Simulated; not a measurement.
## MgTl (space group Pm-3m, No. 221): the states at the Fermi level

Input

```yaml
crystal:
  lattice:
    - [3.628, 0.0, 0.0]
    - [0.0, 3.628, 0.0]
    - [0.0, 0.0, 3.628]
  atoms:
    - { symbol: Mg, position: [0.0, 0.0, 0.0] }
    - { symbol: Tl, position: [0.5, 0.5, 0.5] }
basis:
  ecutwfc: 420
kpoints:
  mp_grid: { grid: [12, 12, 12] }
hamiltonian:
  xc: lda
scf:
  occupations: { method: gaussian, width: 0.05 }
output:
  forces: true
  eigenvalues: true
  eigenstates:
    nscf_kmesh: { grid: [32, 32, 32] }
    top_band: c6
    de_dk: true
    localisation: true
  stress: true
checkpoint:
  write: ck
  compress: false
  write_wavefunctions: false
  write_every: 100000
```

Run with:

```sh
dft run input.yaml --threads 1 --pin off --max-ram 3072MiB --backend cpu --events-out ev --progress --plain --runs-dir out
```

Level of theory: DFT LDA, scalar-relativistic, plane waves, PAW; levels and slopes on a dense k mesh at the converged density. No spin polarisation. Mesh 32×32×32, interpolated with the band slopes. The geometry was not relaxed.

Part 1: The sheets

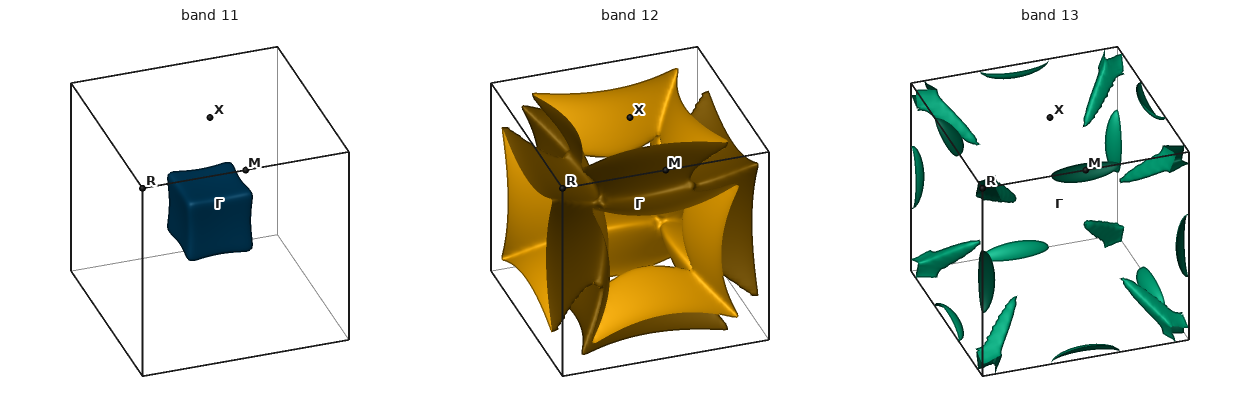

Computed Fermi surface of this crystal. Each panel holds one band. The brighter face of a sheet looks towards empty states.

**What does each sheet look like, and where are the electron and hole pockets?**

Three bands cross the Fermi level; this is a three-dimensional metal.

Band 11: one hole pocket centred at Γ (2.8 % of the zone).
Band 12: an open network that joins neighbouring zones in all directions (the band is filled at R and M and empty at Γ and X).
Band 13: one electron pocket centred at R (1.3 % of the zone) and three electron pockets centred at M (each 0.25 % of the zone).
A pocket cut by a face of the zone is counted once with the part on the opposite face.

Part 2: Nesting

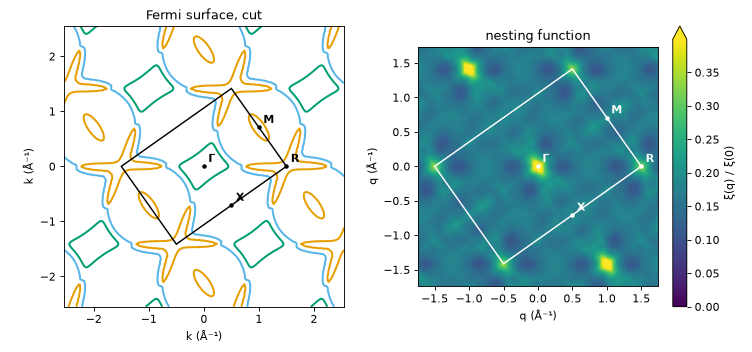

This crystal: a cut of the Fermi surface and the nesting function ξ(q) = Σ δ(ε_k) δ(ε_k+q) over all sheets (each δ a Gaussian as wide as the level changes between mesh points, at least 0.03 eV; heights depend on it), both in the plane through Γ, R and M.

**Where does the nesting function have its highest maximum apart from q = 0?**

The highest maximum lies at R, at q = (−0.50, −0.50, −0.50) in units of the primitive reciprocal vectors. It reaches 0.36 of the value at q = 0, against a mean of 0.16. A peak of ξ alone doesn't prove an instability there.

Part 3: Speeds

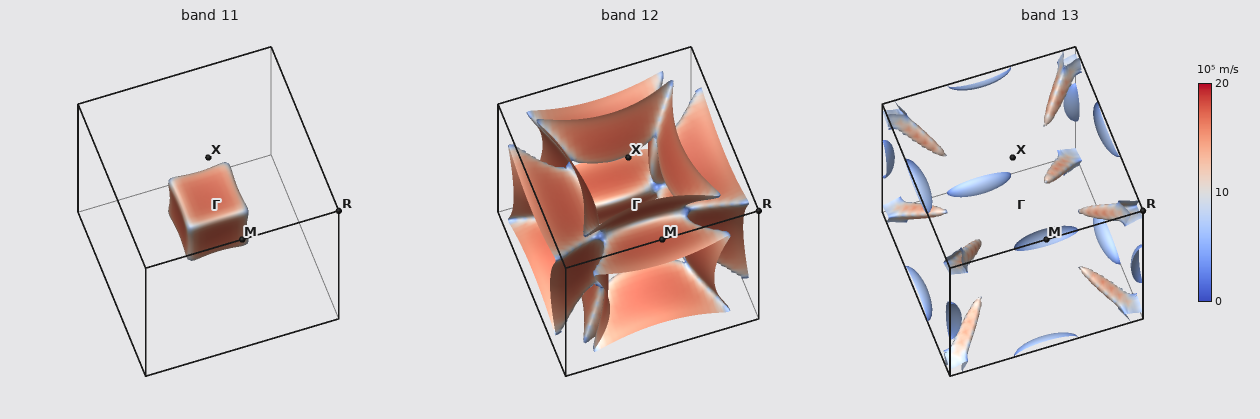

Fermi surface of this crystal, coloured by the Fermi speed.

**Give the range and mean of the Fermi speed for each band.**

Band 11: 10 to 16 × 10⁵ m/s over most of the sheet, 14 × 10⁵ m/s on average over states. Band 12: 8.7 to 17 × 10⁵ m/s over most of the sheet, 14 × 10⁵ m/s on average over states. Band 13: 4.6 to 15 × 10⁵ m/s over most of the sheet, 8.7 × 10⁵ m/s on average over states.

**Which of these bands adds most to the density of states at the Fermi level?**

Band 12, with 0.51 of 0.78 states/eV per cell.

Part 4: Cuts and bands

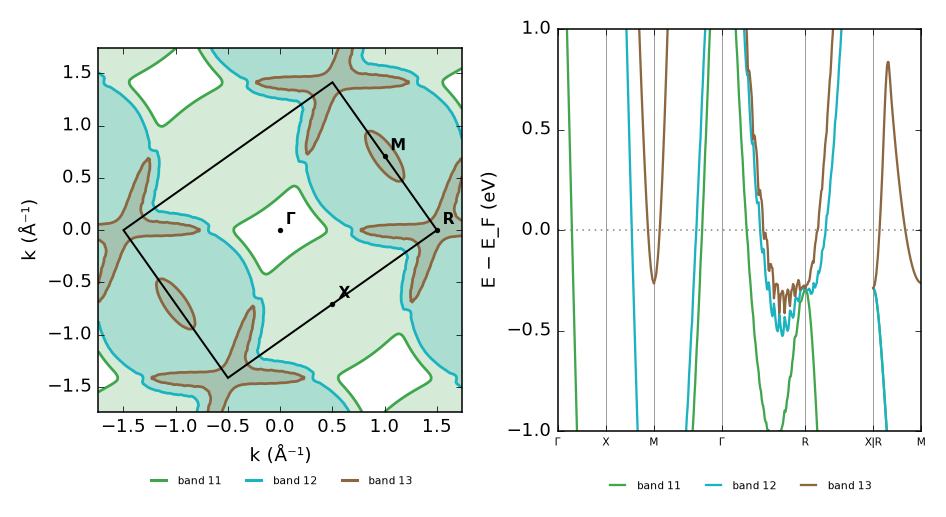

This crystal: cut through the Fermi surface in the plane through Γ, R and M, filled states shaded, and the bands that cross the Fermi level.

**For each band, read its level at the labelled points (eV from the Fermi level).**

```csv
band,Γ,R,M,X
band 11,above,−0.29,below,below
band 12,above,−0.29,below,above
band 13,above,−0.29,−0.26,above
```

Negative values are filled states; "above" and "below" lie outside the plotted window.

Spin-orbit coupling is left out; with Tl it can split, shift or remove sheets. Necks and pockets thinner than about two mesh steps aren't resolved, so separate pockets may in truth be joined.

The run (self-consistency and the dense mesh) took 32 s on 1 thread of Arm Neoverse V2, with other jobs on the host, peak memory 0.61 GiB.
